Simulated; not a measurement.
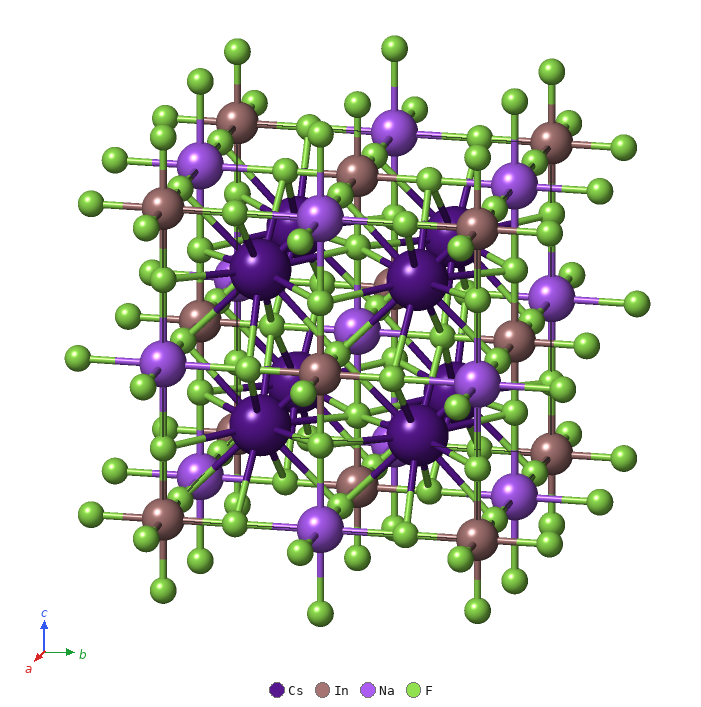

Drawn in the ball-and-stick manner and seen slightly off an axis. One conventional unit cell is framed, with atoms on its boundary repeated. A few atoms beyond the faces are included.

The composition is Cs$_{2}$NaInF$_{6}$.

Structure type?

Double perovskite (elpasolite, K₂NaAlF₆ type).

How many neighbours does Na have, and of what kind?

Six F in an octahedral arrangement.

Describe the environment of the Cs atoms.

Twelve F in a cuboctahedral arrangement.

What extended units do the bonds make?

With all bonds counted the structure is a three-dimensional framework. Leaving out the bonds to Cs and Na, what remains is separate InF6 groups.

Shown is a structure as deposited in the Crystallography Open Database, scaled to 99.7 % of the listed volume, as it stood before any relaxation. It went into a calculation with the program.

At this level of theory the cell isn't at rest (compressed, at 6 GPa and force components up to 1.3 eV/Å), so its distances can differ from those at equilibrium, the more so the softer the solid.

The run behind this (10 atoms in its input) took 63 s (wall time) on one thread (processor not recorded). The program was a development build.
